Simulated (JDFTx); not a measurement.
Geometry relaxation of InP (part 1 of 2)

- system: InP (4 atoms in the cell)
- method: Kohn-Sham DFT of a periodic cell, PBEsol, PseudoDojo-SR-PBEsol-0.4.1-standard, no spin polarisation (JDFTx 1.7.0 (patched build))

The structure derives from a Materials Project entry.

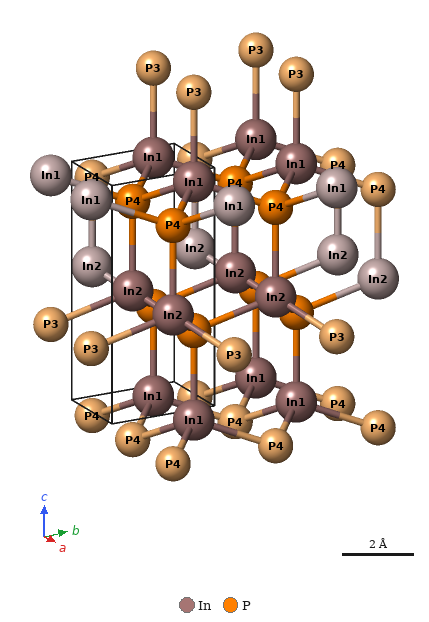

*The starting structure (ball-and-stick view of the cell of the calculation, repeated 2 × 2 × 1, seen slightly off an axis; neighbours outside the cell are drawn fainter; atoms are numbered from 1 in the order of the input).*

## Input file
```
lattice Hexagonal 7.8765875919 12.9257079275
coords-type Lattice
ion In     0.3333333333     0.6666666667     0.0001962500 1
ion In     0.6666666667     0.3333333333     0.5001962500 1
ion P      0.3333333333     0.6666666667     0.3748047500 1
ion P      0.6666666667     0.3333333333     0.8748047500 1

ion-species pseudo/In.upf
ion-species pseudo/P.upf
elec-cutoff 35 280
elec-ex-corr gga-PBEsol
kpoint-folding 6 6 3
elec-smearing Fermi 0.0018374661
elec-n-bands 25
electronic-SCF nIterations 100 energyDiffThreshold 1e-09
electronic-minimize nIterations 30 energyDiffThreshold 1e-7
forces-output-coords Cartesian
lattice-minimize nIterations 40 energyDiffThreshold 1e-6

dump-name run.$VAR
dump End Ecomponents EigStats BandEigs Kpoints Forces Stress
```

Launched with:
```bash
jdftx -c 1 -i InP.in -o InP.out
```

## What the program printed
```
*************** JDFTx 1.7.0 (patched build) ***************

Input parsed successfully to the following command list (including defaults):
[... the input with its defaults ...]

---------- Setting up symmetries ----------

Found 24 point-group symmetries of the bravais lattice
Found 12 space-group symmetries with basis
Applied RMS atom displacement 4.54755e-10 bohrs to make symmetries exact.

---------- Initializing the Grid ----------
R =
[      7.87659     -3.93829            0  ]
[            0      6.82132            0  ]
[            0            0      12.9257  ]
unit cell volume = 694.482
G =
[   0.797704   0.460555         -0  ]
[          0   0.921109          0  ]
[          0         -0     0.4861  ]
Minimum fftbox size, Smin = [  60  60  100  ]
Chosen fftbox size, S = [  60  60  100  ]

---------- Initializing tighter grid for wavefunction operations ----------
R =
[      7.87659     -3.93829            0  ]
[            0      6.82132            0  ]
[            0            0      12.9257  ]
unit cell volume = 694.482
G =
[   0.797704   0.460555         -0  ]
[          0   0.921109          0  ]
[          0         -0     0.4861  ]
Minimum fftbox size, Smin = [  44  44  72  ]
Chosen fftbox size, S = [  48  48  72  ]

---------- Exchange Correlation functional ----------
Initalized PBEsol GGA exchange.
Initalized PBEsol GGA correlation.

---------- Setting up pseudopotentials ----------
Width of ionic core gaussian charges (only for fluid interactions / plotting) set to 0

Reading pseudopotential file 'pseudo/In.upf':
  'In' pseudopotential, 'PBESOL' functional
  Generated using ONCVPSP code by D. R. Hamann
  13 valence electrons, 3 orbitals, 6 projectors, 1001 radial grid points, with lMax = 2
    4D    l: 2   occupation: 10.0   eigenvalue: -0.683211
    5S    l: 0   occupation:  2.0   eigenvalue: -0.303394
    5P    l: 1   occupation:  1.0   eigenvalue: -0.092565
  Core radius for overlap checks: 2.17 bohrs.

Reading pseudopotential file 'pseudo/P.upf':
  'P' pseudopotential, 'PBESOL' functional
  Generated using ONCVPSP code by D. R. Hamann
  5 valence electrons, 2 orbitals, 6 projectors, 1001 radial grid points, with lMax = 2
    3S    l: 0   occupation:  2.0   eigenvalue: -0.511448
    3P    l: 1   occupation:  3.0   eigenvalue: -0.201377
  Core radius for overlap checks: 1.66 bohrs.

Initialized 2 species with 4 total atoms.

Folded 1 k-points by 6x6x3 to 108 k-points.

---------- Setting up k-points, bands, fillings ----------
Adding inversion symmetry to k-mesh for non-inversion-symmetric unit cell.
Reduced to 14 k-points under symmetry.
Computing the number of bands and number of electrons
Calculating initial fillings.
nElectrons:  36.000000   nBands: 25   nStates: 14

----- Setting up reduced wavefunction bases (one per k-point) -----
average nbasis = 6866.898 , ideal nbasis = 6868.426

---------- Setting up ewald sum ----------
Optimum gaussian width for ewald sums = 2.804059 bohr.
Real space sum over 1089 unit cells with max indices [  5  5  4  ]
Reciprocal space sum over 2873 terms with max indices [  6  6  8  ]

---------- Allocating electronic variables ----------
Initializing wave functions:  linear combination of atomic orbitals
In pseudo-atom occupations:   s ( 2 )  p ( 1 )  d ( 10 )
P pseudo-atom occupations:   s ( 2 )  p ( 3 )
	FillingsUpdate:  mu: +0.287188229  nElectrons: 36.000000
LCAOMinimize: Iter:   0  F: -126.4626463821919629  |grad|_K:  3.338e-03  alpha:  1.000e+00
	FillingsUpdate:  mu: +0.267417891  nElectrons: 36.000000
LCAOMinimize: Iter:   1  F: -126.4908280463974535  |grad|_K:  8.839e-05  alpha:  4.746e-01  linmin: -2.761e-01  cgtest:  8.485e-01
LCAOMinimize: Encountered beta<0, resetting CG.
[... 5 lines of inner loops ...]
LCAOMinimize: Iter:   4  F: -126.4908517217029100  |grad|_K:  7.337e-08  alpha:  9.253e-01  linmin: -6.868e-03  cgtest:  1.635e-02
	FillingsUpdate:  mu: +0.267112953  nElectrons: 36.000000
LCAOMinimize: Iter:   5  F: -126.4908517217253063  |grad|_K:  9.085e-09  alpha:  7.997e-01  linmin:  4.521e-02  cgtest: -1.314e-01
LCAOMinimize: Converged (|Delta F|<1.000000e-06 for 2 iters).

--------- Lattice Minimization ---------

-------- Electronic minimization -----------
Will mix electronic density at each iteration.
	FillingsUpdate:  mu: +0.267112953  nElectrons: 36.000000
	FillingsUpdate:  mu: +0.257933068  nElectrons: 36.000000
SCF: Cycle:  0   F: -126.564473521091159   dF: -7.362e-02   |Residual|: 6.033e-02   |deigs|: 3.281e-02
	FillingsUpdate:  mu: +0.258220220  nElectrons: 36.000000
SCF: Cycle:  1   F: -126.566443287641079   dF: -1.970e-03   |Residual|: 3.553e-02   |deigs|: 3.123e-03
	FillingsUpdate:  mu: +0.260226055  nElectrons: 36.000000
SCF: Cycle:  2   F: -126.566755205866201   dF: -3.119e-04   |Residual|: 5.748e-03   |deigs|: 2.791e-03
	FillingsUpdate:  mu: +0.260568778  nElectrons: 36.000000
SCF: Cycle:  3   F: -126.566790684003735   dF: -3.548e-05   |Residual|: 2.679e-03   |deigs|: 4.058e-04
	FillingsUpdate:  mu: +0.261106422  nElectrons: 36.000000
SCF: Cycle:  4   F: -126.566799811328266   dF: -9.127e-06   |Residual|: 1.030e-03   |deigs|: 6.332e-04
	FillingsUpdate:  mu: +0.261100070  nElectrons: 36.000000
SCF: Cycle:  5   F: -126.566802587803565   dF: -2.776e-06   |Residual|: 3.807e-04   |deigs|: 7.567e-05
	FillingsUpdate:  mu: +0.261184275  nElectrons: 36.000000
SCF: Cycle:  6   F: -126.566804317653649   dF: -1.730e-06   |Residual|: 9.266e-05   |deigs|: 9.171e-05
	FillingsUpdate:  mu: +0.261184808  nElectrons: 36.000000
SCF: Cycle:  7   F: -126.566805179389519   dF: -8.617e-07   |Residual|: 4.310e-05   |deigs|: 4.874e-05
	FillingsUpdate:  mu: +0.261186615  nElectrons: 36.000000
SCF: Cycle:  8   F: -126.566805865881378   dF: -6.865e-07   |Residual|: 1.985e-05   |deigs|: 3.799e-05
	FillingsUpdate:  mu: +0.261185692  nElectrons: 36.000000
SCF: Cycle:  9   F: -126.566806155532035   dF: -2.897e-07   |Residual|: 1.260e-05   |deigs|: 2.674e-05
	FillingsUpdate:  mu: +0.261185642  nElectrons: 36.000000
SCF: Cycle: 10   F: -126.566806302066624   dF: -1.465e-07   |Residual|: 8.222e-06   |deigs|: 8.206e-05
	FillingsUpdate:  mu: +0.261185226  nElectrons: 36.000000
SCF: Cycle: 11   F: -126.566806392211490   dF: -9.014e-08   |Residual|: 5.776e-06   |deigs|: 1.641e-04
	FillingsUpdate:  mu: +0.261185365  nElectrons: 36.000000
SCF: Cycle: 12   F: -126.566806433789253   dF: -4.158e-08   |Residual|: 3.401e-06   |deigs|: 6.511e-05
	FillingsUpdate:  mu: +0.261185432  nElectrons: 36.000000
SCF: Cycle: 13   F: -126.566806458766990   dF: -2.498e-08   |Residual|: 3.767e-06   |deigs|: 4.756e-05
	FillingsUpdate:  mu: +0.261185404  nElectrons: 36.000000
SCF: Cycle: 14   F: -126.566806473944297   dF: -1.518e-08   |Residual|: 3.565e-06   |deigs|: 4.752e-05
	FillingsUpdate:  mu: +0.261185293  nElectrons: 36.000000
SCF: Cycle: 15   F: -126.566806481190284   dF: -7.246e-09   |Residual|: 6.136e-06   |deigs|: 5.059e-05
	FillingsUpdate:  mu: +0.261185490  nElectrons: 36.000000
SCF: Cycle: 16   F: -126.566806485481706   dF: -4.291e-09   |Residual|: 3.469e-06   |deigs|: 5.191e-05
	FillingsUpdate:  mu: +0.261185525  nElectrons: 36.000000
SCF: Cycle: 17   F: -126.566806487427655   dF: -1.946e-09   |Residual|: 3.023e-06   |deigs|: 4.992e-05
	FillingsUpdate:  mu: +0.261185551  nElectrons: 36.000000
SCF: Cycle: 18   F: -126.566806488833407   dF: -1.406e-09   |Residual|: 2.871e-06   |deigs|: 1.645e-04
	FillingsUpdate:  mu: +0.261185494  nElectrons: 36.000000
SCF: Cycle: 19   F: -126.566806489485501   dF: -6.521e-10   |Residual|: 3.879e-06   |deigs|: 1.373e-04
	FillingsUpdate:  mu: +0.261185642  nElectrons: 36.000000
SCF: Cycle: 20   F: -126.566806489876086   dF: -3.906e-10   |Residual|: 1.754e-06   |deigs|: 4.142e-05
SCF: Converged (|Delta E|<1.000000e-09 for 2 iters).

Setting wave functions to eigenvectors of Hamiltonian
# Lattice vectors:
R =
[      7.87659     -3.93829            0  ]
[            0      6.82132            0  ]
[            0            0      12.9257  ]
unit cell volume = 694.482

# Strain tensor in Cartesian coordinates:
[            0            0            0  ]
[            0            0            0  ]
[            0            0            0  ]

# Stress tensor in Cartesian coordinates [Eh/a0^3]:
[  2.68236e-05            0            0  ]
[            0  2.68236e-05            0  ]
[            0            0  2.72887e-05  ]

# Ionic positions in lattice coordinates:
ion In   0.333333333333333   0.666666666666667   0.000196250000000 1
ion In   0.666666666666667   0.333333333333333   0.500196250000000 1
ion P   0.333333333333333   0.666666666666667   0.374804750000000 1
ion P   0.666666666666667   0.333333333333333   0.874804750000000 1

# Forces in Cartesian coordinates:
force In  -0.000000000000000   0.000000000000000   0.000000704603977 1
force In   0.000000000000000  -0.000000000000000   0.000000704603977 1
force P   0.000000000000000  -0.000000000000000  -0.000000997198505 1
force P  -0.000000000000000   0.000000000000000  -0.000000997198505 1

# Energy components:
   Eewald =      -88.9734516015569881
       EH =       37.1712939574042238
     Eloc =     -112.1459820016507933
      Enl =      -27.3947423645114014
      Exc =      -43.7348853096595320
 Exc_core =       19.8995750998975431
       KE =       88.6113883416616801
-------------------------------------
     Etot =     -126.5668038784152856
       TS =        0.0000026114608007
-------------------------------------
        F =     -126.5668064898760861

LatticeMinimize: Iter:   0  F: -126.566806489876086  |grad|_K:  3.665e-03

#--- Lowdin population analysis ---
# oxidation-state In +0.296 +0.296
# oxidation-state P -0.261 -0.261

-------- Electronic minimization -----------
Will mix electronic density at each iteration.
	FillingsUpdate:  mu: +0.261185642  nElectrons: 36.000000
	FillingsUpdate:  mu: +0.261599697  nElectrons: 36.000000
SCF: Cycle:  0   F: -126.566819506759984   dF: -1.093e-06   |Residual|: 1.253e-04   |deigs|: 3.754e-05
	FillingsUpdate:  mu: +0.261595897  nElectrons: 36.000000
SCF: Cycle:  1   F: -126.566819535941036   dF: -2.918e-08   |Residual|: 5.147e-05   |deigs|: 4.003e-05
	FillingsUpdate:  mu: +0.261591822  nElectrons: 36.000000
SCF: Cycle:  2   F: -126.566819542950981   dF: -7.010e-09   |Residual|: 2.551e-05   |deigs|: 2.934e-05
	FillingsUpdate:  mu: +0.261591457  nElectrons: 36.000000
SCF: Cycle:  3   F: -126.566819543722971   dF: -7.720e-10   |Residual|: 1.853e-05   |deigs|: 1.853e-05
	FillingsUpdate:  mu: +0.261589793  nElectrons: 36.000000
SCF: Cycle:  4   F: -126.566819543920872   dF: -1.979e-10   |Residual|: 9.089e-06   |deigs|: 1.703e-05
SCF: Converged (|Delta E|<1.000000e-09 for 2 iters).

Setting wave functions to eigenvectors of Hamiltonian
LatticeMinimize: 	Wolfe criterion not satisfied: alpha: 1  (E-E0)/|gdotd0|: -0.972014  gdotd/gdotd0: 0.937321 (taking cubic step)

-------- Electronic minimization -----------
Will mix electronic density at each iteration.
	FillingsUpdate:  mu: +0.261589793  nElectrons: 36.000000
	FillingsUpdate:  mu: +0.262418726  nElectrons: 36.000000
SCF: Cycle:  0   F: -126.566843177800990   dF: -4.379e-06   |Residual|: 2.477e-04   |deigs|: 1.878e-05
	FillingsUpdate:  mu: +0.262411008  nElectrons: 36.000000
SCF: Cycle:  1   F: -126.566843293938817   dF: -1.161e-07   |Residual|: 1.011e-04   |deigs|: 5.736e-05
	FillingsUpdate:  mu: +0.262402766  nElectrons: 36.000000
SCF: Cycle:  2   F: -126.566843321950827   dF: -2.801e-08   |Residual|: 4.968e-05   |deigs|: 3.857e-05
	FillingsUpdate:  mu: +0.262402014  nElectrons: 36.000000
SCF: Cycle:  3   F: -126.566843324964495   dF: -3.014e-09   |Residual|: 3.488e-05   |deigs|: 1.046e-05
	FillingsUpdate:  mu: +0.262398572  nElectrons: 36.000000
SCF: Cycle:  4   F: -126.566843325683678   dF: -7.192e-10   |Residual|: 1.832e-05   |deigs|: 1.093e-05
	FillingsUpdate:  mu: +0.262398260  nElectrons: 36.000000
SCF: Cycle:  5   F: -126.566843326244808   dF: -5.611e-10   |Residual|: 6.400e-06   |deigs|: 1.155e-05
SCF: Converged (|Delta E|<1.000000e-09 for 2 iters).

Setting wave functions to eigenvectors of Hamiltonian
# Lattice vectors:
R =
[      7.87098     -3.93549            0  ]
[            0      6.81646            0  ]
[            0            0      12.9163  ]
unit cell volume = 692.99

# Strain tensor in Cartesian coordinates:
[ -0.000712509            0            0  ]
[            0 -0.000712509            0  ]
[            0            0 -0.000724861  ]

# Stress tensor in Cartesian coordinates [Eh/a0^3]:
[  2.22009e-05            0            0  ]
[            0  2.22009e-05            0  ]
[            0            0  2.25828e-05  ]

# Ionic positions in lattice coordinates:
ion In   0.333333333333333   0.666666666666667   0.000196447522263 1
ion In   0.666666666666667   0.333333333333333   0.500196447522263 1
ion P   0.333333333333333   0.666666666666667   0.374804552477737 1
ion P   0.666666666666667   0.333333333333333   0.874804552477737 1

# Forces in Cartesian coordinates:
force In   0.000000000000000   0.000000000000000   0.000010340525571 1
force In   0.000000000000000  -0.000000000000000   0.000010340525571 1
force P  -0.000000000000000  -0.000000000000000  -0.000007624769789 1
force P   0.000000000000000   0.000000000000000  -0.000007624769789 1

# Energy components:
   Eewald =      -89.0372523002436367
       EH =       37.1370875773579314
     Eloc =     -112.0507235179136387
      Enl =      -27.3924179409341058
      Exc =      -43.7370609012874070
 Exc_core =       19.8995751255066509
       KE =       88.6139509888931087
-------------------------------------
     Etot =     -126.5668409686210936
       TS =        0.0000023576237087
-------------------------------------
        F =     -126.5668433262448076

LatticeMinimize: Iter:   1  F: -126.566843326244808  |grad|_K:  3.027e-03  alpha:  3.000e+00  linmin: -1.000e+00

#--- Lowdin population analysis ---
# oxidation-state In +0.296 +0.296
# oxidation-state P -0.261 -0.261
```
